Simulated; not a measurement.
**Geometry relaxation of CaGa₁₇N₁₈ (charge −1) (part 3 of 3)**

CaGa₁₇N₁₈ (defect cell, 36 atoms in the cell, total charge −1); DFT PBE, scalar-relativistic, plane waves, PAW, no spin polarisation; cutoff 420 eV, 2×2×2 k-mesh, Gaussian smearing of 0.02 eV. The structure derives from a Materials Project entry. It belongs to a series of runs on one base structure; here: Ca_Ga, charge -1, atoms relaxed at the host's cell.

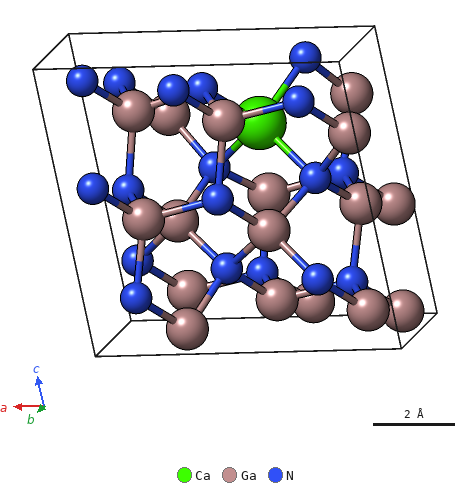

**Figure 1.** The geometry at step 3 of the log (ball-and-stick view of the cell of the calculation, seen at an oblique angle).

The program's output, continued:
```
  k-point 1: bands = ["-28.0785", "-9.4642", "-9.4638", "-9.4285", "-6.1460", "-5.8467", "-5.7867", "-5.7557", "-5.6740", "-5.6259", "-5.6119", "-5.5855", "-5.5552", "-5.5456", "-5.5302", "-5.5243", "-5.5078", "-5.4537", "-5.2391", "-5.1402", "-5.1093", "-5.1072", "-4.1747", "-4.1680", "-4.1677", "-4.1543", "-4.1467", "-4.1403", "-4.1321", "-4.1200", "-4.1061", "-4.0998", "-4.0932", "-4.0899", "-4.0860", "-4.0786", "-4.0784", "-4.0713", "-4.0655", "-4.0557",
      "-4.0525", "-4.0441", "-4.0364", "-4.0312", "-4.0255", "-4.0156", "-4.0093", "-4.0071", "-3.9988", "-3.9970", "-3.9860", "-3.9770", "-3.9632", "-3.9598", "-3.9523", "-3.9488", "-3.9395", "-3.9315", "-3.9297", "-3.9212", "-3.9191", "-3.9104", "-3.9072", "-3.8984", "-3.8912", "-3.8883", "-3.8795", "-3.8688", "-3.8675", "-3.8557", "-3.8548", "-3.8500", "-3.8401", "-3.8393", "-3.8341", "-3.8292", "-3.8163", "-3.8065", "-3.8056", "-3.8034",
      "-3.8002", "-3.7900", "-3.7850", "-3.7758", "-3.7677", "-3.7637", "-3.7523", "-3.7495", "-3.7267", "-3.7242", "-3.6566", "-3.5212", "-3.4815", "-3.2663", "-2.8041", "-2.7311", "-2.6005", "-2.5478", "-2.5274", "-2.4740", "-2.4173", "-2.2873", "-2.2572", "-2.0363", "-1.9952", "-1.8225", "-1.8086", "2.7783", "2.9887", "3.1652", "3.2345", "3.3168", "3.3800", "3.4511", "3.5333", "3.7718", "3.7816", "4.1847", "4.3919", "4.7411",
      "5.0935", "5.2646", "5.4378", "5.4548", "5.6813", "5.8207", "5.9015", "5.9792", "5.9900", "6.1197", "6.2159", "6.3759", "6.6310", "6.6333", "6.6931", "6.8899", "7.0899", "7.1398", "7.3144", "7.3267", "7.4386", "7.4707", "7.5524", "7.5725", "7.5888", "7.7046", "7.8325", "7.8951", "7.9621", "8.0343", "8.0814", "8.2027", "8.2821", "8.4710", "8.4889", "8.5207", "8.8392", "8.9715", "9.1083", "9.2795",
      "9.4351", "12.7872", "13.6018", "13.9652", "14.1563", "14.1664", "14.3169", "14.4004", "14.4170", "14.6095", "14.7923", "14.8558", "15.0114", "15.0472", "15.3374", "15.5777", "15.6872", "15.8126", "15.8481", "15.9585", "16.0015", "16.2468", "16.3822", "16.5385", "16.5742", "16.7164", "16.8512", "16.9894", "17.0030", "17.0699", "17.1945", "17.2902", "17.4337", "17.4563", "17.5697", "17.6285", "17.7424"]
--- Relaxed structure (4 steps of the walk, 4 accepted, 0 SCFs on fresh bases) ---
  F+E_penalty+E_count = -73045.14635345 eV   max|allowed force component| = 1.197e-2 eV/Å
  atoms:
    - { symbol: Ca, position: [0.3886804771727653, 0.3886804771727652, 0.7220138105060985] }
    - { symbol: Ga, position: [0.38525571586052165, 0.7236497474182879, 0.3885024346972529] }
    - { symbol: Ga, position: [0.7236497474182879, 0.05516910136391956, 0.7185890491938547] }
    - { symbol: Ga, position: [0.38525571586052154, 0.055169101363919476, 0.056983080751621326] }
    - { symbol: Ga, position: [0.7236497474182881, 0.38525571586052154, 0.3885024346972529] }
    - { symbol: Ga, position: [0.05516910136391945, 0.7236497474182879, 0.7185890491938547] }
    - { symbol: Ga, position: [0.7207300034458285, 0.7207300034458284, 0.05406333677916175] }
    - { symbol: Ga, position: [0.05475695725594733, 0.05475695725594727, 0.3880902905892807] }
    - { symbol: Ga, position: [0.055169101363919476, 0.38525571586052154, 0.05698308075162131] }
    - { symbol: Ga, position: [0.4470651562317895, 0.781304525763709, 0.7803984895651228] }
    - { symbol: Ga, position: [0.4472121057004947, 0.10718527911872444, 0.4405186124520578] }
    - { symbol: Ga, position: [0.7813045257637092, 0.44706515623178933, 0.7803984895651228] }
    - { symbol: Ga, position: [0.44706515623178955, 0.44706515623178944, 0.11463785909704252] }
    - { symbol: Ga, position: [0.7769975360918983, 0.7769975360918981, 0.444628693698622] }
    - { symbol: Ga, position: [0.10718527911872447, 0.10718527911872439, 0.780545439033828] }
    - { symbol: Ga, position: [0.7769975360918981, 0.11129536036528831, 0.11033086942523138] }
    - { symbol: Ga, position: [0.10718527911872447, 0.44721210570049463, 0.4405186124520578] }
    - { symbol: Ga, position: [0.11129536036528836, 0.776997536091898, 0.11033086942523132] }
    - { symbol: N, position: [0.530876336753624, 0.530876336753624, 0.8642096700869574] }
    - { symbol: N, position: [0.5133451062786437, 0.8443983873523303, 0.5151013993681361] }
    - { symbol: N, position: [0.8443983873523304, 0.18176806603480272, 0.8466784396119772] }
    - { symbol: N, position: [0.5133451062786436, 0.18176806603480272, 0.17773172068566356] }
    - { symbol: N, position: [0.8443983873523304, 0.5133451062786436, 0.5151013993681361] }
    - { symbol: N, position: [0.18176806603480278, 0.8443983873523302, 0.8466784396119771] }
    - { symbol: N, position: [0.8474526386555885, 0.8474526386555885, 0.18078597198892188] }
    - { symbol: N, position: [0.1814470397368883, 0.18144703973688825, 0.5147803730702216] }
    - { symbol: N, position: [0.18176806603480275, 0.5133451062786436, 0.17773172068566356] }
    - { symbol: N, position: [0.21687344761761815, 0.5895781189869203, 0.5502067809509514] }
    - { symbol: N, position: [0.23665850040000314, 0.9027689407224312, 0.23610227405576464] }
    - { symbol: N, position: [0.5895781189869204, 0.21687344761761806, 0.5502067809509514] }
    - { symbol: N, position: [0.21687344761761812, 0.216873447617618, 0.9229114523202535] }
    - { symbol: N, position: [0.571156282891722, 0.571156282891722, 0.2420757352308992] }
    - { symbol: N, position: [0.9027689407224314, 0.9027689407224311, 0.5699918337333362] }
    - { symbol: N, position: [0.5711562828917222, 0.9087424018975659, 0.9044896162250554] }
    - { symbol: N, position: [0.9027689407224314, 0.23665850040000308, 0.23610227405576464] }
    - { symbol: N, position: [0.908742401897566, 0.571156282891722, 0.9044896162250554] }
```

Trajectory as extended XYZ (Å, eV, eV/Å), 4 frames, from step=1 to step=4:
```
36
Lattice="4.8275 2.7872 5.2431 -4.8275 2.7872 5.2431 0.0000 -5.5744 5.2431" Properties=species:S:1:pos:R:3:forces:R:3 step=1 energy=-73045.07294
Ca    0.0000   -1.8581    7.7924    0.0000   0.0000  -0.0678
Ga   -1.6239    0.9460    7.8676   -0.2509  -0.3551  -0.2834
Ga    3.2404   -1.8538    7.8676   -0.1821   0.3948  -0.2834
Ga    1.6164    0.9078    2.6245   -0.4329  -0.0397  -0.2834
Ga    1.6239    0.9460    7.8676    0.2509  -0.3551  -0.2834
Ga   -3.2404   -1.8538    7.8676    0.1821   0.3948  -0.2834
Ga    0.0000    3.7162    7.8513    0.0000   0.0000  -0.1178
Ga    0.0000   -1.8581    2.6275    0.0000   0.0000  -0.0445
Ga   -1.6164    0.9078    2.6245    0.4329  -0.0397  -0.2834
Ga   -1.6041   -0.9320   10.5188   -0.0402   0.0232  -0.0238
Ga    1.6526   -0.9040    5.2076   -0.0465  -0.0268   0.4215
Ga    1.6041   -0.9320   10.5188    0.0402   0.0232  -0.0238
Ga    0.0000    1.8640    5.2757    0.0000  -0.0464  -0.0238
Ga    0.0000    1.8592   10.4815    0.0000  -0.0836   0.2518
Ga    0.0000   -3.7664    5.2076    0.0000   0.0536   0.4215
Ga    3.2193    1.8576    5.2383   -0.0724   0.0418   0.2518
Ga   -1.6526   -0.9040    5.2076    0.0465  -0.0268   0.4215
Ga   -3.2193    1.8576    5.2383    0.0724   0.0418   0.2518
N     0.0000   -1.8581   10.0349    0.0000   0.0000   0.1836
N    -1.5946    0.9160    9.8256    0.0637  -0.0122  -0.0269
N     3.1997   -1.8642    9.8256   -0.0425  -0.0490  -0.0269
N     1.6051    0.9483    4.5825    0.0213   0.0613  -0.0269
N     1.5946    0.9160    9.8256   -0.0637  -0.0122  -0.0269
N    -3.1997   -1.8642    9.8256    0.0425  -0.0490  -0.0269
N     0.0000    3.7162    9.8377    0.0000   0.0000  -0.0872
N     0.0000   -1.8581    4.6321    0.0000   0.0000  -0.1602
N    -1.6051    0.9483    4.5825   -0.0213   0.0613  -0.0269
N    -1.8352   -0.7985    7.1159    0.2154  -0.1243  -0.0239
N    -3.2226    1.8557    7.2175    0.1747   0.1009   0.0787
N     1.8352   -0.7985    7.1159   -0.2154  -0.1243  -0.0239
N     0.0000   -3.9773    7.1159    0.0000   0.2487  -0.0239
N     0.0000    1.8406    7.2481    0.0000   0.1403   0.0140
N     0.0000    1.8630   12.4606    0.0000  -0.2018   0.0787
N    -1.6244   -0.9203   12.4912    0.1215  -0.0701   0.0140
N     3.2226    1.8557    7.2175   -0.1747   0.1009   0.0787
N     1.6244   -0.9203   12.4912   -0.1215  -0.0701   0.0140
36
Lattice="4.8275 2.7872 5.2431 -4.8275 2.7872 5.2431 0.0000 -5.5744 5.2431" Properties=species:S:1:pos:R:3:forces:R:3 step=2 energy=-73045.13667
Ca    0.0000   -1.8581    7.8219    0.0000   0.0000   0.1189
Ga   -1.6261    0.9283    7.8569   -0.0999  -0.0596  -0.0940
Ga    3.2262   -1.8431    7.8569   -0.0017   0.1163  -0.0940
Ga    1.6001    0.9148    2.6138   -0.1016  -0.0567  -0.0940
Ga    1.6261    0.9283    7.8569    0.0999  -0.0596  -0.0940
Ga   -3.2262   -1.8431    7.8569    0.0017   0.1163  -0.0940
Ga    0.0000    3.7162    7.8494    0.0000   0.0000  -0.0717
Ga    0.0000   -1.8581    2.6137    0.0000   0.0000   0.0850
Ga   -1.6001    0.9148    2.6138    0.1016  -0.0567  -0.0940
Ga   -1.6102   -0.9285   10.5220    0.0081  -0.0047   0.0174
Ga    1.6472   -0.9071    5.2121   -0.0429  -0.0248   0.1198
Ga    1.6102   -0.9285   10.5220   -0.0081  -0.0047   0.0174
Ga    0.0000    1.8569    5.2789    0.0000   0.0094   0.0174
Ga    0.0000    1.8552   10.4898    0.0000  -0.0331   0.0184
Ga    0.0000   -3.7602    5.2121    0.0000   0.0496   0.1198
Ga    3.2158    1.8596    5.2467   -0.0287   0.0165   0.0184
Ga   -1.6472   -0.9071    5.2121    0.0429  -0.0248   0.1198
Ga   -3.2158    1.8596    5.2467    0.0287   0.0165   0.0184
N     0.0000   -1.8581   10.0654    0.0000   0.0000   0.0646
N    -1.5952    0.9168    9.8200    0.0229  -0.0362   0.0329
N     3.2008   -1.8641    9.8200   -0.0428  -0.0017   0.0329
N     1.6056    0.9473    4.5768   -0.0199   0.0380   0.0329
N     1.5952    0.9168    9.8200   -0.0229  -0.0362   0.0329
N    -3.2008   -1.8641    9.8200    0.0428  -0.0017   0.0329
N     0.0000    3.7162    9.8398    0.0000   0.0000   0.0023
N     0.0000   -1.8581    4.6157    0.0000   0.0000  -0.0829
N    -1.6056    0.9473    4.5768    0.0199   0.0380   0.0329
N    -1.8056   -0.8156    7.1146   -0.0495   0.0286  -0.0465
N    -3.2159    1.8595    7.2222    0.0421   0.0243  -0.0250
N     1.8056   -0.8156    7.1146    0.0495   0.0286  -0.0465
N     0.0000   -3.9431    7.1146    0.0000  -0.0572  -0.0465
N     0.0000    1.8378    7.2516    0.0000   0.0430  -0.0006
N     0.0000    1.8553   12.4653    0.0000  -0.0486  -0.0250
N    -1.6268   -0.9189   12.4947    0.0373  -0.0215  -0.0006
N     3.2159    1.8595    7.2222   -0.0421   0.0243  -0.0250
N     1.6268   -0.9189   12.4947   -0.0373  -0.0215  -0.0006
36
Lattice="4.8275 2.7872 5.2431 -4.8275 2.7872 5.2431 0.0000 -5.5744 5.2431" Properties=species:S:1:pos:R:3:forces:R:3 step=3 energy=-73045.14514
Ca    0.0000   -1.8581    7.8460    0.0000   0.0000   0.0653
Ga   -1.6320    0.9251    7.8522   -0.0145   0.0105  -0.0141
Ga    3.2263   -1.8364    7.8522    0.0163   0.0073  -0.0141
Ga    1.5943    0.9113    2.6091    0.0018  -0.0178  -0.0141
Ga    1.6320    0.9251    7.8522    0.0145   0.0105  -0.0141
Ga   -3.2263   -1.8364    7.8522   -0.0163   0.0073  -0.0141
Ga    0.0000    3.7162    7.8449    0.0000   0.0000  -0.0235
Ga    0.0000   -1.8581    2.6104    0.0000   0.0000   0.0465
Ga   -1.5943    0.9113    2.6091   -0.0018  -0.0178  -0.0141
Ga   -1.6120   -0.9274   10.5285   -0.0086   0.0050   0.0084
Ga    1.6433   -0.9094    5.2158   -0.0122  -0.0071   0.0254
Ga    1.6120   -0.9274   10.5285    0.0086   0.0050   0.0084
Ga    0.0000    1.8549    5.2854    0.0000  -0.0100   0.0084
Ga    0.0000    1.8522   10.4844    0.0000   0.0134  -0.0364
Ga    0.0000   -3.7556    5.2158    0.0000   0.0141   0.0254
Ga    3.2133    1.8611    5.2413    0.0116  -0.0067  -0.0364
Ga   -1.6433   -0.9094    5.2158    0.0122  -0.0071   0.0254
Ga   -3.2133    1.8611    5.2413   -0.0116  -0.0067  -0.0364
N     0.0000   -1.8581   10.0867    0.0000   0.0000   0.0047
N    -1.5979    0.9142    9.8190    0.0156  -0.0144   0.0193
N     3.1999   -1.8604    9.8190   -0.0203  -0.0064   0.0193
N     1.6020    0.9462    4.5759   -0.0046   0.0207   0.0193
N     1.5979    0.9142    9.8190   -0.0156  -0.0144   0.0193
N    -3.1999   -1.8604    9.8190    0.0203  -0.0064   0.0193
N     0.0000    3.7162    9.8364    0.0000   0.0000   0.0193
N     0.0000   -1.8581    4.6087    0.0000   0.0000  -0.0472
N    -1.6020    0.9462    4.5759    0.0046   0.0207   0.0193
N    -1.8014   -0.8181    7.1142   -0.0156   0.0090  -0.0307
N    -3.2165    1.8592    7.2150    0.0202   0.0116   0.0062
N     1.8014   -0.8181    7.1142    0.0156   0.0090  -0.0307
N     0.0000   -3.9382    7.1142    0.0000  -0.0181  -0.0307
N     0.0000    1.8357    7.2562    0.0000   0.0037  -0.0049
N     0.0000    1.8559   12.4582    0.0000  -0.0233   0.0062
N    -1.6286   -0.9178   12.4993    0.0032  -0.0019  -0.0049
N     3.2165    1.8592    7.2150   -0.0202   0.0116   0.0062
N     1.6286   -0.9178   12.4993   -0.0032  -0.0019  -0.0049
36
Lattice="4.8275 2.7872 5.2431 -4.8275 2.7872 5.2431 0.0000 -5.5744 5.2431" Properties=species:S:1:pos:R:3:forces:R:3 step=4 energy=-73045.14635
Ca    0.0000   -1.8581    7.8614    0.0000   0.0000  -0.0034
Ga   -1.6336    0.9251    7.8511   -0.0033  -0.0051  -0.0008
Ga    3.2271   -1.8350    7.8511   -0.0028   0.0054  -0.0008
Ga    1.5935    0.9099    2.6080   -0.0061  -0.0003  -0.0008
Ga    1.6336    0.9251    7.8511    0.0033  -0.0051  -0.0008
Ga   -3.2271   -1.8350    7.8511    0.0028   0.0054  -0.0008
Ga    0.0000    3.7162    7.8412    0.0000   0.0000  -0.0080
Ga    0.0000   -1.8581    2.6090    0.0000   0.0000  -0.0013
Ga   -1.5935    0.9099    2.6080    0.0061  -0.0003  -0.0008
Ga   -1.6136   -0.9265   10.5322   -0.0015   0.0008   0.0002
Ga    1.6415   -0.9104    5.2165   -0.0060  -0.0035   0.0000
Ga    1.6136   -0.9265   10.5322    0.0015   0.0008   0.0002
Ga    0.0000    1.8531    5.2891    0.0000  -0.0017   0.0002
Ga    0.0000    1.8527   10.4790    0.0000  -0.0006   0.0070
Ga    0.0000   -3.7536    5.2165    0.0000   0.0070   0.0000
Ga    3.2137    1.8608    5.2359   -0.0006   0.0003   0.0070
Ga   -1.6415   -0.9104    5.2165    0.0060  -0.0035   0.0000
Ga   -3.2137    1.8608    5.2359    0.0006   0.0003   0.0070
N     0.0000   -1.8581   10.0980    0.0000   0.0000   0.0060
N    -1.5982    0.9129    9.8195   -0.0005   0.0011  -0.0034
N     3.1989   -1.8596    9.8195    0.0012  -0.0001  -0.0034
N     1.6007    0.9467    4.5764    0.0007  -0.0010  -0.0034
N     1.5982    0.9129    9.8195    0.0005   0.0011  -0.0034
N    -3.1989   -1.8596    9.8195   -0.0012  -0.0001  -0.0034
N     0.0000    3.7162    9.8345    0.0000   0.0000  -0.0038
N     0.0000   -1.8581    4.6017    0.0000   0.0000   0.0120
N    -1.6007    0.9467    4.5764   -0.0007  -0.0010  -0.0034
N    -1.7992   -0.8193    7.1131   -0.0043   0.0025   0.0038
N    -3.2157    1.8597    7.2121   -0.0010  -0.0006  -0.0006
N     1.7992   -0.8193    7.1131    0.0043   0.0025   0.0038
N     0.0000   -3.9357    7.1131    0.0000  -0.0050   0.0038
N     0.0000    1.8344    7.2585    0.0000   0.0031  -0.0024
N     0.0000    1.8550   12.4552    0.0000   0.0012  -0.0006
N    -1.6297   -0.9172   12.5016    0.0027  -0.0016  -0.0024
N     3.2157    1.8597    7.2121    0.0010  -0.0006  -0.0006
N     1.6297   -0.9172   12.5016   -0.0027  -0.0016  -0.0024
```

Summary:

```json
{"quantity": "outcome", "value": "converged"}
{"quantity": "electrons treated", "value": "322"}
{"quantity": "free energy", "value": "−73045.1464 eV"}
{"quantity": "Fermi energy", "value": "10.902 eV"}
{"quantity": "gap on the k-point mesh", "value": "2.93 eV"}
{"quantity": "final volume", "value": "423.28 Å³"}
{"quantity": "largest force (length of the vector) at the end", "value": "0.012 eV/Å"}
{"quantity": "hardware", "value": "8 threads of Arm Neoverse V2, 24 GiB of memory available, shared host"}
{"quantity": "wall time", "value": "20 s (CPU time 2.4 min)"}
{"quantity": "peak memory", "value": "1.2 GiB"}
```
